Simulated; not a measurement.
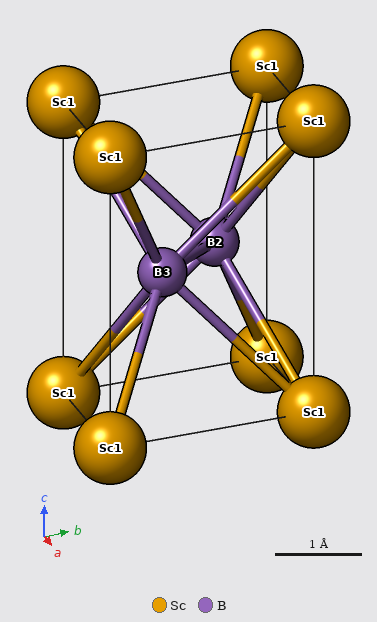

**Figure 1.** The input geometry (ball-and-stick view of the cell of the calculation, seen slightly off an axis; atoms are numbered from 1 in the order of the input). An atom can appear more than once, as a periodic image. Near neighbours in the periodic cell (some may lie outside the picture): Sc has 12 B at 2.50 Å; B has 3 B at 1.79 Å and 6 Sc at 2.50 Å.

## Band-structure calculation of ScB2

System: ScB2 (P6/mmm, 3 atoms in the cell).
Method: DFT, PBEsol, all-electron LAPW, scalar-relativistic, no spin polarisation.

The structure derives from an entry of the Crystallography Open Database. Its volume is 0.96 times that of the source entry. It belongs to a series of runs on one base structure; here: volume scaled by 0.96. Figures and captions count atoms from 1; the log counts them from 0 in places.

Output:
```
LAPW: plane waves up to 8.771 Å⁻¹, error target 1.0e-3 eV per atom; small_component_spin mean_spin; B in spheres of 0.897 Å, 5 of its electrons in bands, Dirac shells []; Sc in spheres of 1.257 Å, 17 of its electrons in bands, Dirac shells [] (how accurate: hamiltonian.pseudopotentials.lapw.basis_error, Limitations)
Engine: dft, aarch64-unknown-linux-gnu
Pseudopotentials: kind: all_electron
Pseudopotential: Sc, LAPW, valence charge 17, lapw/all_electron/scalar/gaussian/Sc, Koelling and Harmon's equation, gaussian nucleus
Pseudopotential: B, LAPW, valence charge 5, lapw/all_electron/scalar/gaussian/B, Koelling and Harmon's equation, gaussian nucleus
Functional definition: PBEsol
  exchange = pbesol_x
  correlation = pbesol_c
Crystal: 3 atoms, lattice volume = 29.038 Å³
Basis set: ecut = 293.12652268753385 eV, 339 PW (Γ), exchange–correlation at level 2
Bands: 18, of which v1, the nominal top of the filled ones, is band 14 counted from 1 (13 counted from 0)
Symmetry: 24 space group operations
Space group: P6/mmm (ITA 191), of the structure as read, at distance tolerance 3.1e-5 Å
k-points: 95 of 1296
Non-local potential: Sc, projectors of the file, none
Non-local potential: B, projectors of the file, none
Initial density: superposition of atomic densities (chi_scale 0.1, normalization cell, long waves kept (reshape's long-wave potential 0.00 eV rms))
Initial wavefunctions: plane waves of lowest kinetic energy (no species holds an atomic orbital)
Functional: x = pbesol(κ = 0.804, μ = 0.12345679012345678), c = pbesol(β = 0.046)
iter 1 solved again at ethr=1.30e-2 eV; its pass at ethr=1.00e-1 eV (dr2=3.52e0 eV) is discarded
SCF iter   1: F=—  HF=-22121.023104 eV  |F-HF|=—  |Δ(HF+E_count)|=         —  Δρ=7.93e-2  dr2=3.53e0  ethr=1.30e-2  ⟨swp⟩=2.0  Hψ=11194  notcnv=0
preconditioner: auto → none  [metal: Δε(μ)=0.052 eV  Ē_g=17.926 eV  σ=0.030 eV  W_gap=0.40  n_scr=8 (ndim 8)  ℏωp=26.7 eV  f_vac=0.000  D(μ)=0.64/eV (n_scr^D=2)  sad-step TF]
SCF iter   2: F=—  HF=-22119.922027 eV  |F-HF|=—  |Δ(HF+E_count)|=    1.10e0  Δρ=3.72e-2  dr2=7.69e-1  ethr=1.30e-2  ⟨swp⟩=2.6  Hψ=4908  notcnv=0
iter 3 solved again at ethr=1.15e-4 eV; its pass at ethr=2.85e-3 eV (dr2=3.10e-2 eV) is discarded
SCF iter   3: F=—  HF=-22119.726092 eV  |F-HF|=—  |Δ(HF+E_count)|=   1.96e-1  Δρ=8.36e-3  dr2=3.11e-2  ethr=1.15e-4  ⟨swp⟩=2.0  Hψ=9227  notcnv=0
SCF iter   4: F=—  HF=-22119.707677 eV  |F-HF|=—  |Δ(HF+E_count)|=         —  Δρ=2.38e-3  dr2=6.63e-4  ethr=1.15e-4  ⟨swp⟩=3.0  Hψ=5336  notcnv=0
the basis was enlarged: its passes take 55.4 KiB over the memory plan, 1 of 1 planned eigensolver slots
SCF iter   5: F=—  HF=-22119.706242 eV  |F-HF|=—  |Δ(HF+E_count)|=   1.43e-3  Δρ=8.08e-4  dr2=1.39e-4  ethr=2.46e-6  ⟨swp⟩=3.0  Hψ=5001  notcnv=0
SCF iter   6: F=—  HF=-22119.706186 eV  |F-HF|=—  |Δ(HF+E_count)|=   5.68e-5  Δρ=1.07e-4  dr2=2.08e-6  ethr=5.16e-7  ⟨swp⟩=3.0  Hψ=4864  notcnv=0
SCF iter   7: F=-22119.706182 eV  HF=-22119.706182 eV  |F-HF|=2.12e-8  |Δ(HF+E_count)|=   3.26e-6  Δρ=1.28e-5  dr2=5.81e-8  ethr=7.70e-9  ⟨swp⟩=3.0  Hψ=4999  notcnv=0
SCF 1 converged in 7 iterations: F = -22119.706182 eV  dr2 = 5.81e-8
```

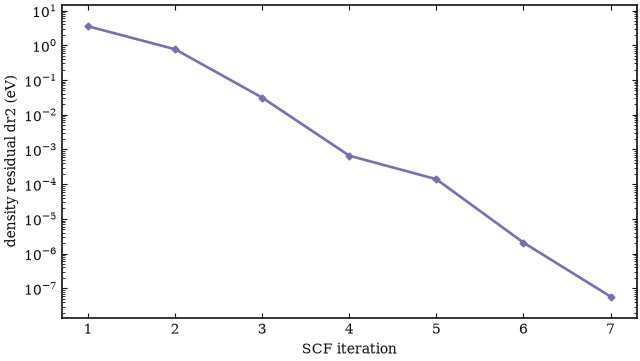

**Figure 2.** Convergence of the self-consistent field: density residual dr2 against the SCF iteration. The residual falls at every step.

```
NSCF: frozen V_eff on 41 k-points
SCF converged after 7 iterations
Free energy (F): -22119.706182 eV
Harris-Foulkes:  -22119.706182 eV  (|F-HF|=2.12e-8)
Internal energy: -22119.704326 eV  (E = F + TS)
E sigma→0 (E₀):  -22119.705254 eV
Entropy (-TS):   -0.001857 eV (-0.619 meV/atom)
Fermi energy:    12.890914 eV
--- Per-component energies (eV) ---
  E_band       = -2913.209398
  E_kinetic    = 22291.842849
  E_xc         = -1256.765742
  E_electrostatic = -43154.781434  (all electrons and nuclei)
  E_smearing   = -0.001857  (= −TS)
  E_closure    = 0.000000  (closes the sum)
  E_atoms      = -22097.917348  (free atoms, spherical and without spin; not in F)
  Σ components = -22119.706182   (vs F -22119.706182, Δ=0.00e0)
  Basis errors (estimates in eV, not in F): energy 4.2e-4 per atom: plane waves 3.8e-4 (2.1e-4 summed), levels above the bands 1.3e-94, relativity 4.9e-9, radial functions 4.0e-5, core shells 5.5e-7; eigenvalues (radial functions only) 2.4e-6; not estimated: angular momenta, meshes, grids; target (lapw.basis_error) 1.0e-3; muffin-tin radii B 0.897 Å, Sc 1.257 Å
--- Forces (eV/Å), atoms counted from 1 ---
  atom   1  Sc     0.00000000    -0.00000000     0.00000000
  atom   2  B     -0.00000000    -0.00000000     0.00000000
  atom   3  B      0.00000000     0.00000000     0.00000000
  max |Σ_I F_I| component: 7.40e-17 eV/Å
--- Stress (GPa, compression-positive) ---
        3.664815       0.000000       0.000000
        0.000000       3.664815       0.000000
        0.000000       0.000000       2.297758
  P = ⅓ Tr σ = 3.2091 GPa (32.091 kbar)
--- Band table (eV; the first three rows and the last of 95) ---
  k-point 0: bands = ["-367.6596", "-367.6324", "-367.6324", "-158.0488", "-158.0362", "-34.9685", "-13.8069", "-13.4570", "-13.4570", "1.1754", "11.3763", "12.0028", "12.0028", "12.4266", "17.1780", "17.1780", "17.9858", "17.9858"]
  k-point 1: bands = ["-367.6596", "-367.6324", "-367.6324", "-158.0488", "-158.0362", "-34.9669", "-13.8338", "-13.4552", "-13.4552", "1.3226", "10.4042", "12.1089", "12.1089", "13.3282", "16.6884", "16.6884", "17.7248", "17.7248"]
  k-point 2: bands = ["-367.6596", "-367.6324", "-367.6324", "-158.0488", "-158.0362", "-34.9628", "-13.9010", "-13.4507", "-13.4507", "1.7308", "9.0750", "12.4167", "12.4167", "14.4826", "15.9129", "15.9129", "17.0515", "17.0515"]
  k-point 94: bands = ["-367.6596", "-367.6324", "-367.6324", "-158.0425", "-158.0425", "-34.8626", "-13.8525", "-13.8340", "-13.8340", "5.7834", "5.7834", "8.6145", "11.3983", "11.3983", "17.6426", "18.8967", "18.8967", "19.6190"]
```

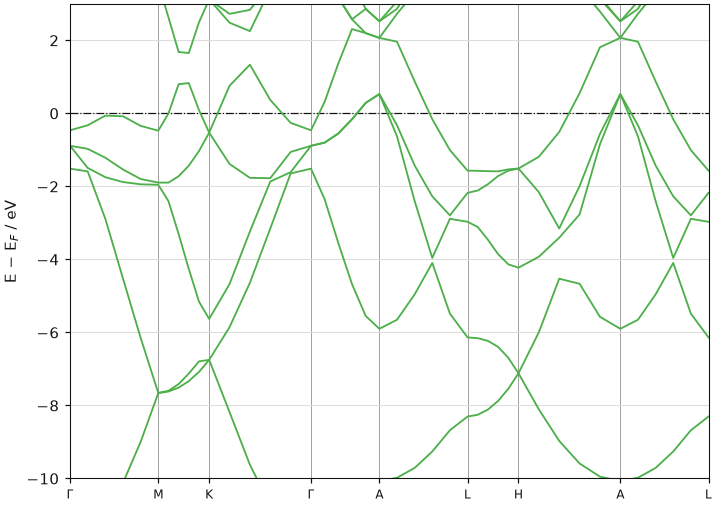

**Figure 3.** Band structure along Γ–M–K–Γ–A–L–H–A–L, with energies from the Fermi level. Bands cross the Fermi level: a metal at this level of theory.

This output came from the following input.

Input file:
```yaml
crystal:
  lattice:
    - [3.1074272043, 0.0, 0.0]
    - [-1.5537136022, 2.6911108993, 0.0]
    - [0.0, 0.0, 3.4724266007]
  atoms:
    - { symbol: Sc, position: [0.0, 0.0, 0.0] }
    - { symbol: B, position: [0.3333333333, 0.6666666667, 0.5] }
    - { symbol: B, position: [0.6666666667, 0.3333333333, 0.5] }
kpoints:
  mp_grid: { grid: [12, 12, 9] }
  band_path:
    path:
      - [0.0, 0.0, 0.0]
      - [0.5, 0.0, 0.0]
      - [0.3333333333, 0.3333333333, 0.0]
      - [0.0, 0.0, 0.0]
      - [0.0, 0.0, 0.5]
      - [0.5, 0.0, 0.5]
      - [0.3333333333, 0.3333333333, 0.5]
      - [0.0, 0.0, 0.5]
      - [0.5, 0.0, 0.5]
    npoints: 5
scf:
  occupations: { method: fermi_dirac, width: 0.03 }
hamiltonian:
  xc: pbesol
  pseudopotentials: { kind: all_electron, lapw: { basis_error: 0.001 } }
output:
  forces: true
  stress: true
  eigenvalues: true
```

Run as:
```bash
dft run input.yaml --threads 1 --pin off --max-ram 4096MiB --backend cpu --events-out ev --progress --plain --runs-dir out
```

Key numbers:

| quantity | value |
| --- | --- |
| outcome | converged |
| space group (tolerance 0.01 Å) | P6/mmm (191) |
| electrons in bands | 27 |
| free energy | −22119.7062 eV |
| Fermi energy | 12.891 eV |
| pressure | 3.21 GPa |
| electronic character | metal |
| largest force (length of the vector) | under 0.001 eV/Å |
| hardware | 1 thread of Arm Neoverse V1, 24 GiB of memory available, shared host |
| wall time | 16 s |
| peak memory | 0.36 GiB |
